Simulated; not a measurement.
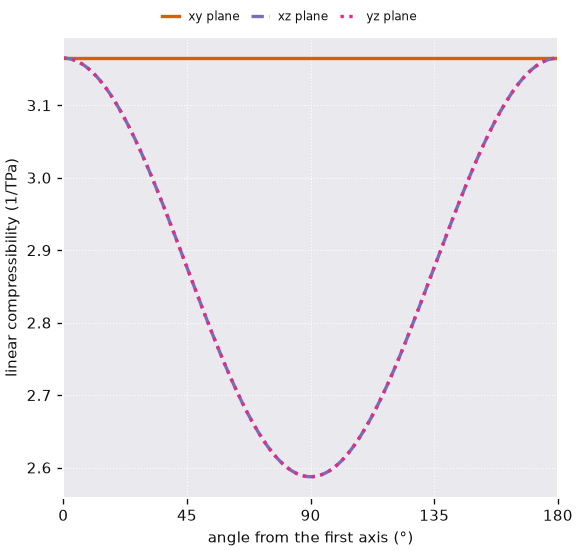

The picture above shows the linear compressibility under hydrostatic pressure as a function of direction in the xy, xz and yz planes for ThCu₂P₂, space group P-3m1 (No. 164).

The given structure:
```
CELL_PARAMETERS angstrom
4.02290 0.00000 0.00000
-2.01145 3.48393 0.00000
0.00000 0.00000 6.49026
ATOMIC_POSITIONS crystal
Th 0.00000 0.00000 0.00000
Cu 0.33333 0.66667 0.63859
Cu 0.66667 0.33333 0.36141
P 0.33333 0.66667 0.26774
P 0.66667 0.33333 0.73226
```

How it was computed, with an electronic-structure code: plane-wave density functional theory, PAW datasets, Gaussian smearing 0.05 eV: elastic constants from the stress of strained cells with relaxed atoms, Voigt order in the Cartesian frame of the cell vectors, engineering shear strains. Level: PBE, no spin polarisation.

PAW set soft_2; wave cutoff 420 eV; k mesh 8×8×6.

Question: How much does each axis shrink under pressure?

Answer: The linear compressibility is 3.17, 3.17 and 2.59 1/TPa along x, y and z.

A run of the PBE elastic-constant calculation behind this (5 atoms in its input) took 2.4 min (wall time) on 4 threads of Arm Neoverse V2. The command was `dft run input.yaml --threads 4 --pin off --max-ram 6144MiB --backend cpu --events-out ev --progress --plain --runs-dir out`. The host was shared, and the program was a development build.
